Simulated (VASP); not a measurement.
## Energy of SiP2 along an even scaling of the cell

System: SiP2 (Pa-3, 12 atoms in the cell).
Method: Kohn-Sham DFT of a periodic cell, PBE, VASP PAW PBE potentials, recommended, no spin polarisation (VASP 6.6.1).

The 7 runs differ only in the geometry, by an even scaling of the cell at fixed fractional positions. The structure derives from an entry of the Crystallography Open Database.

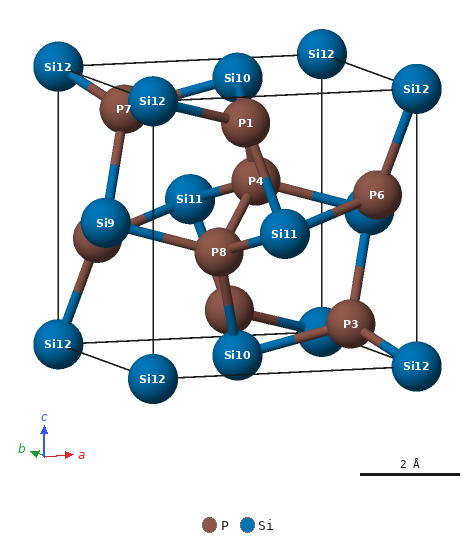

Figure 1. The structure of run 4 (ball-and-stick view of the cell of the calculation, seen slightly off an axis; atoms are numbered from 1 in the order of the input).

## INCAR of run 4
```
SYSTEM = SiP2
PREC = Accurate ; ENCUT = 520
EDIFF = 1E-7 ; ISMEAR = -1
SIGMA = 0.05 ; LREAL = .False.
LASPH = .True. ; NELM = 60
ALGO = Normal ; ISIF = 2
LWAVE = .False. ; LCHARG = .False.
GGA = PE ; NBANDS = 40
```

## KPOINTS of run 4
```
Automatic mesh
0
Gamma
  5 5 5
  0 0 0
```

## POSCAR of run 4
```
SiP2
1.0
    5.6810000000      0.0000000000      0.0000000000
    0.0000000000      5.6810000000      0.0000000000
    0.0000000000      0.0000000000      5.6810000000
P Si
8 4
Direct
    0.3904700000      0.1095300000      0.8904700000
    0.1095300000      0.8904700000      0.3904700000
    0.8904700000      0.3904700000      0.1095300000
    0.6095300000      0.6095300000      0.6095300000
    0.6095300000      0.8904700000      0.1095300000
    0.8904700000      0.1095300000      0.6095300000
    0.1095300000      0.6095300000      0.8904700000
    0.3904700000      0.3904700000      0.3904700000
    0.0000000000      0.5000000000      0.5000000000
    0.5000000000      0.5000000000      0.0000000000
    0.5000000000      0.0000000000      0.5000000000
    0.0000000000      0.0000000000      0.0000000000
```

Command:
```bash
cat potpaw_PBE.64/P/POTCAR potpaw_PBE.64/Si/POTCAR > POTCAR
mpirun -np 1 vasp_std > vasp.out
```

Run 3 has the same physical settings and fractional positions; its lattice vectors (Å) are:
```
   5.642871    0.000000    0.000000
   0.000000    5.642871    0.000000
   0.000000    0.000000    5.642871
```

## Results, with one run withheld

```tsv
run	volume per atom (Å³)	free energy per atom, from the lowest run given (meV)	pressure (GPa)
1	14.362	51.22	13.04
2	14.668	29.64	9.58
3	14.973	?	?
4	15.279	4.68	3.66
5	15.585	0.07	1.15
6	15.890	0.00	−1.10
7	16.196	4.01	−3.12
```

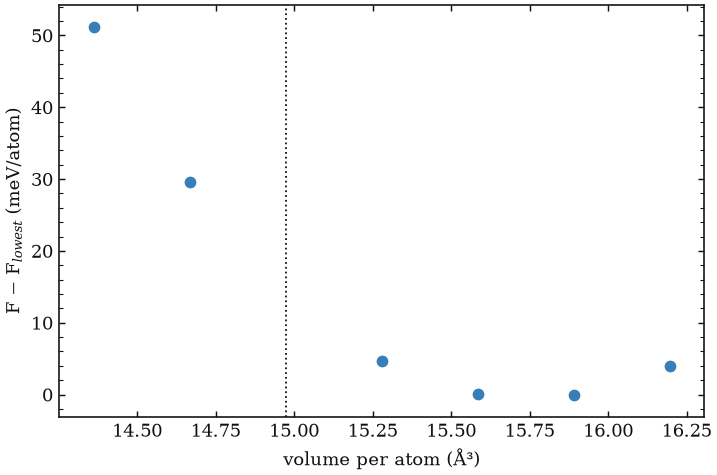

Figure 2. Free energy per atom of the runs given; the dotted line marks run 3.

Estimate the energy of run 3 from the others.

A cubic polynomial in V^(−2/3) (the Birch–Murnaghan form), fitted to the 6 runs given, misses them by at most 0.01 meV per atom. With x = V^(−2/3) − 0.16221 Å⁻², it reads F = 4.0663 + 3054.8 x + 5.127e+05 x² + 7.4859e+05 x³ (meV per atom). At run 3 it gives 14.37 meV per atom, and the run itself gives 14.34. The slope of the fit gives a pressure −dF/dV of 6.49 GPa there, and the run prints 6.46 GPa. The fit has its minimum at 15.741 Å³ per atom, where V d²F/dV² gives 116 GPa. Cell shape and fractional positions are held, so this is the stiffness under even scaling; the relaxed bulk modulus wasn't computed.

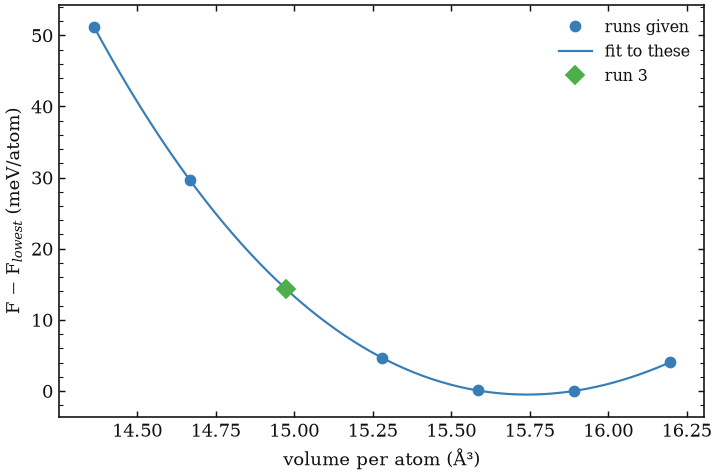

Figure 3. The fit and the withheld run.

## OSZICAR and lines of OUTCAR (run 3)
```
N       E                     dE             d eps       ncg     rms          rms(c)
DAV:   1     0.178153620413E+03    0.17815E+03   -0.23997E+04   880   0.122E+03
DAV:   2    -0.518860536435E+02   -0.23004E+03   -0.21994E+03  1088   0.193E+02
DAV:   3    -0.665092269684E+02   -0.14623E+02   -0.14340E+02  1128   0.450E+01
DAV:   4    -0.667577212445E+02   -0.24849E+00   -0.24762E+00  1128   0.696E+00
DAV:   5    -0.667611866175E+02   -0.34654E-02   -0.34643E-02  1144   0.800E-01    0.160E+01
DAV:   6    -0.663360409275E+02    0.42515E+00   -0.30474E-01  1064   0.194E+00    0.964E+00
DAV:   7    -0.661684625770E+02    0.16758E+00   -0.36455E-01  1128   0.223E+00    0.906E-01
DAV:   8    -0.661650738986E+02    0.33887E-02   -0.34651E-02  1056   0.747E-01    0.524E-01
DAV:   9    -0.661653624292E+02   -0.28853E-03   -0.29026E-03  1128   0.215E-01    0.110E-01
DAV:  10    -0.661653734668E+02   -0.11038E-04   -0.61642E-05  1152   0.361E-02    0.521E-02
DAV:  11    -0.661653854576E+02   -0.11991E-04   -0.37492E-05  1080   0.289E-02    0.140E-02
DAV:  12    -0.661653860394E+02   -0.58180E-06   -0.40040E-06  1088   0.854E-03    0.533E-03
DAV:  13    -0.661653861347E+02   -0.95321E-07   -0.60393E-07  1104   0.266E-03
   1 F= -.66165386E+02 E0= -.66158645E+02  d E =-.134830E-01
[... from OUTCAR:]
  free energy    TOTEN  =       -66.16538613 eV
  energy without entropy =      -66.15190309  energy(sigma->0) =      -66.15864461
 E-fermi :   9.2901     XC(G=0): -10.9835     alpha+bet :-15.1703
  free  energy   TOTEN  =       -66.1653861347 eV
  energy  without entropy=      -66.1519030935  energy(sigma->0) =      -66.15864461
```

Wall time of the runs with 12 atoms in the input: PBE equation of state (6 runs), 37 to 58 s each; PBE single point, 44 s. They ran on one MPI rank of Intel Xeon 6975P-C (Granite Rapids). Each time covers all that its run computed. The hosts were shared with other jobs, which can slow a run.
